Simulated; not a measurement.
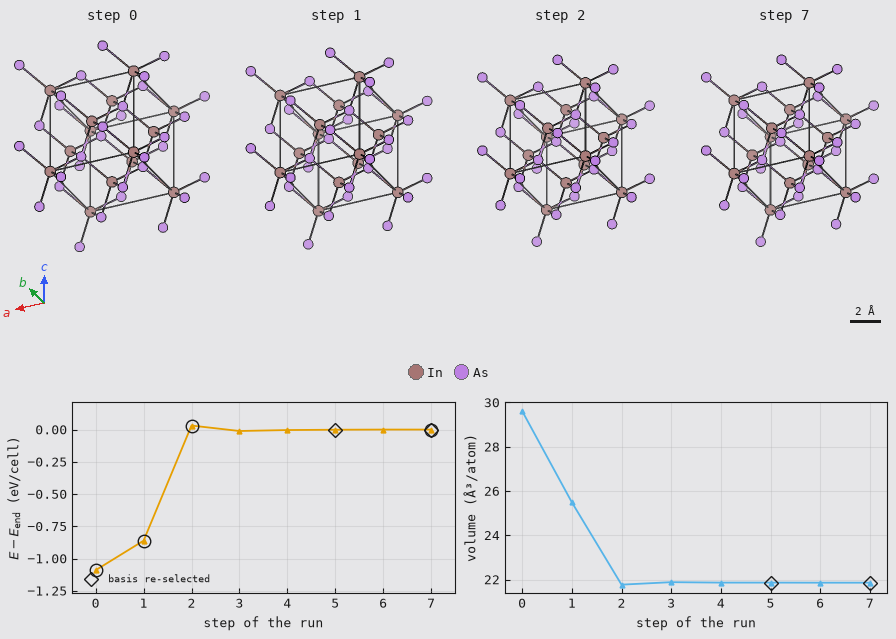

Frames of a relaxation of a crystal of InAs (set up in F-43m), marked on the history of the run. Style: ball-and-stick. Shown: the conventional cell (4 times the calculation's cell), from a free direction. Lengths and directions refer to the drawn axes.

Case: relaxed at 30 GPa.

These are results of DFT PBE, scalar-relativistic, plane waves, PAW, not measurements. Settings: plane-wave cutoff 420 eV; k-point mesh 12 × 12 × 12; occupations fermi dirac; smearing width 0.15 eV; target pressure 30 GPa; no spin polarisation; cell and atoms relaxed; force threshold 0.001 eV/Å; at most 60 steps.

### What happens along the run?

The energy rises by 1.090 eV per cell of the calculation in 5 accepted moves (7 points after the start). With the target pressure of 30 GPa, the enthalpy E + pV changes by −1.814 eV per cell of the calculation. All forces vanish by symmetry, so only the cell relaxes. The pressure goes from −0.01 to 30.00 GPa. At 2 points the geometry stayed and the basis and grid were re-selected for the new cell (energy shift of 2.4 meV per cell of the calculation at most each time). No atom moves by more than 0.005 Å relative to the cell. Cell: a = b = c 6.188 → 5.592 Å (−9.6 %). Volume −26.2 %. Some distances before and after: As–In 2.679 → 2.421 Å. The space group stays F-43m (No. 216). Cost: 3.6 min on 1 thread of Intel(R) Xeon(R) Processor @ 2.50GHz (Skylake/Cascade Lake), with other jobs on the host, peak memory 0.43 GiB. Energy changes below include the shifts from bases selected anew. From step 0 to 1: volume −13.9 %, energy +0.229 eV per cell of the calculation. From step 1 to 2: volume −14.6 %, energy +0.893 eV per cell of the calculation. From step 2 to 7: volume +0.4 %, energy −31.2 meV per cell of the calculation.
